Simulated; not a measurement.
# GdAg (Pm-3m): reference runs

Aim: a first look at GdAg with PBEsol, on the cell as given and on a disturbed one.

All numbers are computed with an electronic-structure code; they aren't measurements. Logs are shortened: lines on timing, memory, paths and dates and some standing lists are left out, and cuts for length are marked.

### 1 The crystal as given

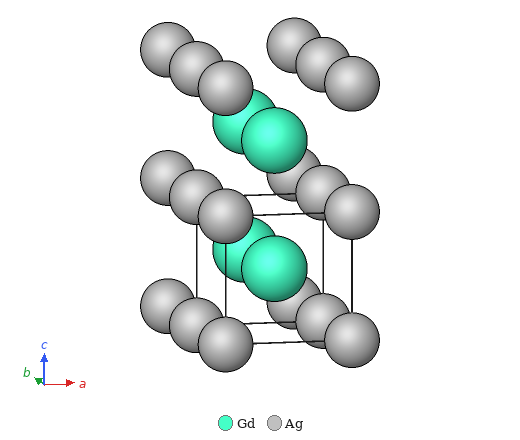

The structure, seen slightly off an axis (gadolinium teal, silver light grey).

### 2 Single point, PBEsol, collinear spin, ferromagnetic start

File input.yaml:

```yaml
crystal:
  lattice:
    - [3.653, 0.0, 0.0]
    - [0.0, 3.653, 0.0]
    - [0.0, 0.0, 3.653]
  atoms:
    - { symbol: Gd, position: [0.5, 0.5, 0.5], spin: 7.0 }
    - { symbol: Ag, position: [0.0, 0.0, 0.0] }
hamiltonian:
  xc: pbesol
  pseudopotentials: { kind: paw }
magnetization:
  spin_polarized: true
kpoints:
  mp_grid: { grid: [7, 7, 7] }
scf:
  occupations: { method: fermi_dirac, width: 0.05 }
output:
  forces: true
  stress: true
  eigenvalues: true
```

Potentials or basis: built-in PAW.

Run with:

```sh
> dft run input.yaml --threads 2 --pin off --max-ram 5632MiB --backend cpu --events-out ev --progress --plain --runs-dir out
```

What it wrote:

```text
Warning: RAYON_NUM_THREADS=2 ignored (pool sized by the plan → 2); use --threads N
Engine: dft, aarch64-unknown-linux-gnu
Pseudopotentials: kind: paw
Pseudopotential: Gd, paw, valence charge 18, recommended cutoff 420 eV (normal), Gd.paw
Pseudopotential: Ag, paw, valence charge 19, recommended cutoff 420 eV (normal), Ag.paw
Functional definition: PBEsol
  exchange = pbesol_x
  correlation = pbesol_c
Crystal: 2 atoms, lattice volume = 48.747 Å³
Basis set: ecut = 420 eV, 949 PW (Γ), exchange–correlation on 50×50×50 points (8 copies of the dense FFT grid, shifted against one another)
Bands: 27, of which v1, the nominal top of the filled ones, is band 19 counted from 1 (18 counted from 0)
Symmetry: 48 space group operations
Space group: Pm-3m (ITA 221), of the structure as read, at distance tolerance 3.7e-5 Å
Magnetic group: BNS 221.92 (UNI 1594), of the structure as read, at distance tolerance 3.7e-5 Å
k-points: 20 of 343
Non-local potential: Gd, projectors of the file, l = 0: 3, l = 1: 2, l = 2: 2, l = 3: 3
Non-local potential: Ag, projectors of the file, l = 0: 3, l = 1: 2, l = 2: 2, l = 3: 1
PAW form: soft (Blöchl's): semilocal exchange-correlation on the pseudo side does not see the compensation charge
PAW frozen core: Gd, regenerated for the run's functional, and the local potential with it (the file was generated under x = pbe(κ = 0.804, μ = 0.2195149727645171), c = pbe(β = 0.06672455060314922))
PAW frozen core: Ag, regenerated for the run's functional, and the local potential with it (the file was generated under x = pbe(κ = 0.804, μ = 0.2195149727645171), c = pbe(β = 0.06672455060314922))
PAW one-centre angular grid: Gd, 590 points (default); XC on 64 Gauss nodes
PAW one-centre angular grid: Ag, 590 points (default); XC on 64 Gauss nodes
Initial density: superposition of atomic densities (chi_scale 0.1, normalization cell)
Starting moments: Σ|m| = 7 μB on 1 of 2 sites
Initial wavefunctions: pseudopotential atomic-orbital guess
Functional: x = pbesol(κ = 0.804, μ = 0.12345679012345678), c = pbesol(β = 0.046)
SCF iter   1: F=—  HF=-16751.502117 eV  |F-HF|=—  |Δ(HF+E_count)|=         —  Δρ=4.62e-2 (↑4.20e-2 ↓4.62e-2)  dr2=4.13e0  dr2_m=8.31e-2  M=7.070 μB ∫|m|=7.075 μB  β_m=0.30  ethr=3.10e-3  ⟨swp⟩=5.0  Hψ=3860  notcnv=0
Mixer restart at iter 1: flushing history
preconditioner: auto → Kerker (q_TF=auto, 2.606 Å⁻¹)  [metal: Δε(μ)=0.012 eV  Ē_g=9.567 eV  σ=0.050 eV  W_gap=0.06  n_scr=18 (ndim 8)  ℏωp=27.6 eV  f_vac=0.000  D(μ)=4.53/eV (n_scr^D=56)]
spin=Collinear: Kerker preconditioning applied to the charge; magnetization (m = ρ↑ − ρ↓) channel mixes plain (no charge-response kernel on spin).
SCF iter   2: F=—  HF=-16750.853174 eV  |F-HF|=—  |Δ(HF+E_count)|=   6.49e-1  Δρ=2.49e-2 (↑1.74e-2 ↓2.49e-2)  dr2=7.64e-1  dr2_m=6.01e-2  M=7.093 μB ∫|m|=7.096 μB  β_m=0.42  ethr=3.10e-3  ⟨swp⟩=2.1  Hψ=2116  notcnv=0  defer=1
SCF iter   3: F=—  HF=-16750.764435 eV  |F-HF|=—  |Δ(HF+E_count)|=   8.87e-2  Δρ=1.41e-2 (↑7.31e-3 ↓1.41e-2)  dr2=1.19e-1  dr2_m=2.88e-2  M=7.137 μB ∫|m|=7.138 μB  β_m=0.63  ethr=2.06e-3  ⟨swp⟩=2.0  Hψ=1841  notcnv=0  defer=2
SCF iter   4: F=—  HF=-16750.811112 eV  |F-HF|=—  |Δ(HF+E_count)|=   4.67e-2  Δρ=5.46e-3 (↑3.47e-3 ↓5.46e-3)  dr2=5.71e-2  dr2_m=8.88e-4  M=7.240 μB ∫|m|=7.241 μB  β_m=0.60  ethr=3.22e-4  ⟨swp⟩=3.2  Hψ=2358  notcnv=0  defer=3
SCF iter   5: F=—  HF=-16750.808309 eV  |F-HF|=—  |Δ(HF+E_count)|=   2.80e-3  Δρ=2.53e-3 (↑1.92e-3 ↓2.53e-3)  dr2=1.53e-2  dr2_m=2.98e-4  M=7.261 μB ∫|m|=7.262 μB  β_m=0.80  ethr=1.54e-4  ⟨swp⟩=2.5  Hψ=2015  notcnv=0  defer=2
SCF iter   6: F=—  HF=-16750.805542 eV  |F-HF|=—  |Δ(HF+E_count)|=   2.77e-3  Δρ=8.55e-4 (↑8.36e-4 ↓8.55e-4)  dr2=1.21e-3  dr2_m=2.18e-5  M=7.293 μB ∫|m|=7.294 μB  β_m=0.90  ethr=4.13e-5  ⟨swp⟩=2.5  Hψ=2156  notcnv=0  defer=2
SCF iter   7: F=—  HF=-16750.805547 eV  |F-HF|=—  |Δ(HF+E_count)|=   5.48e-6  Δρ=3.03e-4 (↑2.96e-4 ↓3.03e-4)  dr2=1.51e-4  dr2_m=6.21e-6  M=7.295 μB ∫|m|=7.297 μB  β_m=0.95  ethr=3.27e-6  ⟨swp⟩=2.3  Hψ=1530  notcnv=0  defer=1
SCF iter   8: F=—  HF=-16750.805554 eV  |F-HF|=—  |Δ(HF+E_count)|=   6.15e-6  Δρ=5.55e-5 (↑3.65e-5 ↓5.55e-5)  dr2=1.83e-6  dr2_m=3.26e-7  M=7.295 μB ∫|m|=7.296 μB  β_m=0.97  ethr=4.09e-7  ⟨swp⟩=2.0  Hψ=1491  notcnv=0  defer=1
SCF iter   9: F=—  HF=-16750.805556 eV  |F-HF|=—  |Δ(HF+E_count)|=   2.77e-6  Δρ=8.96e-6 (↑7.31e-6 ↓8.96e-6)  dr2=7.59e-8  dr2_m=1.02e-8  M=7.295 μB ∫|m|=7.296 μB  β_m=0.99  ethr=4.95e-9  ⟨swp⟩=2.2  Hψ=1806  notcnv=0  defer=1
SCF iter  10: F=-16750.805556 eV  HF=-16750.805556 eV  |F-HF|=1.60e-8  |Δ(HF+E_count)|=   1.08e-7  Δρ=8.88e-6 (↑2.67e-6 ↓8.88e-6)  dr2=2.63e-8  dr2_m=1.15e-8  M=7.295 μB ∫|m|=7.296 μB  ethr=2.05e-10  ⟨swp⟩=3.2  Hψ=4198  notcnv=0
SCF 1 converged in 10 iterations: F = -16750.805556 eV  dr2 = 2.63e-8
SCF converged after 10 iterations
Magnetization: 7.2948 μB (22.1474 up, 14.8526 down)
Absolute magnetization: 7.2974 μB (∫|ρ↑−ρ↓|, with the PAW one-centre terms)
Spin contamination: 0.0160 ħ² per cell (⟨S²⟩ above its minimum at these occupations)
Per-site moments (μB) at R_I (Å): [(7.03401783581157, 1.3049812050101288), (0.044121871442396765, 1.3049812050101288)]
Free energy (F): -16750.805556 eV
Harris-Foulkes:  -16750.805556 eV  (|F-HF|=1.60e-8)
Internal energy: -16750.783219 eV  (E = F + TS)
E sigma→0 (E₀):  -16750.794388 eV
Entropy (-TS):   -0.022337 eV (-11.169 meV/atom)
Fermi energy:    14.502025 eV
--- Per-component energies (eV) ---
  E_band       = -289.879707
  E_kinetic    = 927.992423
  E_local      = -4504.819789  (includes V_loc(G=0)·N_el)
  E_nonlocal   = 376.108732
  E_hartree    = 1957.193666
  E_xc         = -414.567730
  E_vxc        = -485.795333  (∫ρ·V_xc dr)
  E_paw        = -10181.962782  (= ΣΔE_a)
  E_vpaw       = -517.743806  (= ΣTr[D̂ρ^β])
  E_aug_tail   = 0.000283  (compensation charges beyond the density's cutoff)
  E_ewald      = -4911.711932
  E_core_change = 0.983910  (= ΣΔE_core)
  E_smearing   = -0.022337  (= −TS)
  E_closure    = 0.000000  (closes the sum)
  Σ components = -16750.805556   (vs F -16750.805556, Δ=0.00e0)
--- Forces (eV/Å), atoms counted from 1 ---
  atom   1  Gd     0.00000000     0.00000000     0.00000000
  atom   2  Ag    -0.00000000     0.00000000     0.00000000
  max |Σ_I F_I| component: 6.44e-30 eV/Å
--- Stress (GPa, compression-positive) ---
       -2.111804       0.000000      -0.000000
        0.000000      -2.111804       0.000000
        0.000000       0.000000      -2.111804
  P = ⅓ Tr σ = -2.1118 GPa (-21.118 kbar)
--- Band table (eV; the first three rows and the last of 40) ---
  k-point 0 ↑: bands = ["-77.8827", "-41.3577", "-41.3577", "-41.3577", "-30.8002", "-8.0854", "-8.0854", "-8.0854", "8.1037", "9.0429", "9.0429", "9.8157", "9.8157", "9.8157", "9.8163", "9.8163", "9.8163", "9.8224", "9.8224", "9.8224", "9.8451", "14.7068", "14.7068", "18.7204", "18.7204", "18.7204", "20.3914"]
  k-point 1 ↑: bands = ["-77.8827", "-41.3585", "-41.3577", "-41.3577", "-30.7967", "-8.1552", "-8.0805", "-8.0805", "8.4262", "9.0681", "9.1642", "9.6850", "9.6850", "9.6911", "9.8041", "9.8252", "9.8252", "9.8477", "9.9415", "9.9415", "9.9970", "14.6354", "14.7341", "17.6993", "17.6993", "18.6694", "19.4453"]
  k-point 2 ↑: bands = ["-77.8826", "-41.3603", "-41.3576", "-41.3576", "-30.7888", "-8.3080", "-8.0695", "-8.0695", "9.1196", "9.2205", "9.5254", "9.5688", "9.5688", "9.5896", "9.8018", "9.8464", "9.8464", "9.9308", "10.0343", "10.0343", "10.1456", "14.1878", "14.4643", "16.5389", "16.5389", "18.5545", "18.8467"]
  k-point 19 ↓: bands = ["-77.8668", "-41.3461", "-41.3461", "-41.3461", "-27.6613", "-6.0962", "-6.0957", "-6.0957", "9.5202", "9.5921", "9.5921", "10.2116", "10.2116", "12.8924", "13.5244", "13.5244", "14.6651", "14.9175", "14.9175", "14.9191", "15.0064", "15.0285", "15.0285", "17.7816", "20.0494", "20.0494", "20.4582"]
```

Wall time 4.1 s (2 threads of Arm Neoverse V1, shared host); peak memory 0.37 GiB.

Results:

| Quantity | Value |
| --- | --- |
| Free energy | -16750.8056 eV |
| Pressure | -2.1 GPa |
| Band gap on the k mesh | none (metal or under the smearing width) |
| Net moment | 7.29 μB per cell |
| Absolute moment | 7.30 μB per cell |
| Site moments | Gd +7.03; Ag +0.04 μB |

Levels at points of the mesh, in eV from the Fermi level:
Spin up:
```csv
k point,band 20,band 21,band 22,band 23,band 24,band 25
"(0.00, 0.00, 0.00)",-4.68,-4.66,0.20,0.20,4.22,4.22
```
Spin down:
```csv
k point,band 11,band 12,band 13,band 14,band 15,band 16,band 17,band 18
"(0.00, 0.00, 0.00)",-5.37,-4.65,-4.65,-4.65,0.39,0.39,0.39,0.41
```

Caveat: spin-orbit coupling is left out, which moves the levels of the heavy elements; without U or exact exchange the place of the open f shell is unreliable, which can spoil levels, moments and volumes. The state reached can hang on the start; a lower one may exist.

### 3 Single point, PBEsol, collinear spin, ferromagnetic start (atoms moved at random, drawn with an rms of 0.05 Å)

Edit input.yaml of step 2 so:

```diff
@@ -6,4 +6,4 @@
   atoms:
-    - { symbol: Gd, position: [0.5, 0.5, 0.5], spin: 7.0 }
-    - { symbol: Ag, position: [0.0, 0.0, 0.0] }
+    - { symbol: Gd, position: [0.489557, 0.49612, 0.502867], spin: 7.0 }
+    - { symbol: Ag, position: [0.017006, -0.00361, -0.005824] }
 hamiltonian:
```

Potentials or basis: built-in PAW.

Run with:

```sh
> dft run input.yaml --threads 2 --pin off --max-ram 5632MiB --backend cpu --events-out ev --progress --plain --runs-dir out
```

What it wrote:

```text
Warning: RAYON_NUM_THREADS=2 ignored (pool sized by the plan → 2); use --threads N
Engine: dft, aarch64-unknown-linux-gnu
Pseudopotentials: kind: paw
Pseudopotential: Gd, paw, valence charge 18, recommended cutoff 420 eV (normal), Gd.paw
Pseudopotential: Ag, paw, valence charge 19, recommended cutoff 420 eV (normal), Ag.paw
Functional definition: PBEsol
  exchange = pbesol_x
  correlation = pbesol_c
Crystal: 2 atoms, lattice volume = 48.747 Å³
Basis set: ecut = 420 eV, 949 PW (Γ), exchange–correlation on 50×50×50 points (8 copies of the dense FFT grid, shifted against one another)
Bands: 27, of which v1, the nominal top of the filled ones, is band 19 counted from 1 (18 counted from 0)
Symmetry: 1 space group operations
Space group: P1 (ITA 1), of the structure as read, at distance tolerance 3.7e-5 Å
Magnetic group: BNS 1.1 (UNI 1), of the structure as read, at distance tolerance 3.7e-5 Å
k-points: 172 of 343 (time reversal used)
Non-local potential: Gd, projectors of the file, l = 0: 3, l = 1: 2, l = 2: 2, l = 3: 3
Non-local potential: Ag, projectors of the file, l = 0: 3, l = 1: 2, l = 2: 2, l = 3: 1
PAW form: soft (Blöchl's): semilocal exchange-correlation on the pseudo side does not see the compensation charge
PAW frozen core: Gd, regenerated for the run's functional, and the local potential with it (the file was generated under x = pbe(κ = 0.804, μ = 0.2195149727645171), c = pbe(β = 0.06672455060314922))
[... 34 lines left out ...]
--- Per-component energies (eV) ---
  E_band       = -290.049410
  E_kinetic    = 928.084729
  E_local      = -4509.341290  (includes V_loc(G=0)·N_el)
  E_nonlocal   = 376.076615
  E_hartree    = 1959.351669
  E_xc         = -414.602640
  E_vxc        = -485.842018  (∫ρ·V_xc dr)
  E_paw        = -10181.949276  (= ΣΔE_a)
  E_vpaw       = -517.730498  (= ΣTr[D̂ρ^β])
  E_aug_tail   = 0.000284  (compensation charges beyond the density's cutoff)
  E_ewald      = -4909.374475
  E_core_change = 0.983910  (= ΣΔE_core)
  E_smearing   = -0.022136  (= −TS)
  E_closure    = 0.000000  (closes the sum)
  Σ components = -16750.792610   (vs F -16750.792610, Δ=0.00e0)
--- Forces (eV/Å), atoms counted from 1 ---
  atom   1  Gd     0.23492931     0.00236893    -0.07606030
  atom   2  Ag    -0.23493050    -0.00236891     0.07606064
  max |Σ_I F_I| component: 1.19e-6 eV/Å
--- Stress (GPa, compression-positive) ---
       -2.018586       0.002989      -0.095987
        0.002989      -1.906720      -0.000966
       -0.095987      -0.000966      -1.918293
  P = ⅓ Tr σ = -1.9479 GPa (-19.479 kbar)
--- Band table (eV; the first three rows and the last of 344) ---
  k-point 0 ↑: bands = ["-77.8936", "-41.3698", "-41.3698", "-41.3665", "-30.7972", "-8.0839", "-8.0835", "-8.0829", "8.1062", "9.0240", "9.0398", "9.7550", "9.7630", "9.7645", "9.8182", "9.8190", "9.8194", "9.8211", "9.8707", "9.8725", "9.8958", "14.6758", "14.7141", "18.7038", "18.7051", "18.7239", "20.4011"]
  k-point 1 ↑: bands = ["-77.8936", "-41.3705", "-41.3697", "-41.3665", "-30.7937", "-8.1533", "-8.0786", "-8.0783", "8.4287", "9.0590", "9.1504", "9.6421", "9.6733", "9.7094", "9.8077", "9.8274", "9.8289", "9.8467", "9.9287", "9.9539", "10.0128", "14.6177", "14.7324", "17.7020", "17.7180", "18.6627", "19.4484"]
  k-point 2 ↑: bands = ["-77.8935", "-41.3722", "-41.3696", "-41.3665", "-30.7858", "-8.3062", "-8.0676", "-8.0671", "9.1095", "9.2195", "9.5133", "9.5437", "9.5635", "9.6007", "9.8051", "9.8486", "9.8491", "9.9249", "10.0269", "10.0401", "10.1441", "14.1855", "14.4625", "16.5433", "16.5704", "18.5598", "18.8466"]
  k-point 171 ↓: bands = ["-77.8780", "-41.3565", "-41.3555", "-41.3545", "-27.6928", "-6.1805", "-5.8216", "-5.8204", "9.4561", "9.4840", "9.7018", "9.7125", "9.8032", "11.7016", "13.2928", "14.8628", "14.9096", "14.9269", "14.9543", "14.9978", "15.0136", "15.0569", "15.8320", "16.2345", "17.5182", "18.9791", "21.1379"]
```

Wall time 36 s (2 threads of Arm Neoverse V1, shared host); peak memory 0.68 GiB.

What came out:

```
Free energy            : -16750.7926 eV
Pressure               : -1.9 GPa
Largest force          : 0.247 eV/Å
Band gap on the k mesh : none (metal or under the smearing width)
Net moment             : 7.29 μB per cell
Absolute moment        : 7.29 μB per cell
Site moments           : Gd +7.02; Ag +0.04 μB
```

Forces in eV/Å, atoms in the order of the input:
```
Gd   0.235  0.002 -0.076
Ag  -0.235 -0.002  0.076
```

Stress tensor (GPa, compression positive):
```
-2.02  0.00 -0.10
 0.00 -1.91  0.00
-0.10  0.00 -1.92
```

Levels at points of the mesh, in eV from the Fermi level:
Spin up:
```
           k point  band 18  band 19  band 20  band 21  band 22  band 23  band 24  band 25  band 26  band 27
(0.00, 0.00, 0.00)    -4.68    -4.63    -4.63    -4.61     0.17     0.21     4.20     4.20     4.22     5.90
```
Spin down:
```csv
k point,band 13,band 14,band 15,band 16,band 17,band 18
"(0.00, 0.00, 0.00)",-4.66,-4.66,0.40,0.40,0.40,0.41
```

Caveat: spin-orbit coupling is left out, which moves the levels of the heavy elements; without U or exact exchange the place of the open f shell is unreliable, which can spoil levels, moments and volumes. The state reached can hang on the start; a lower one may exist.
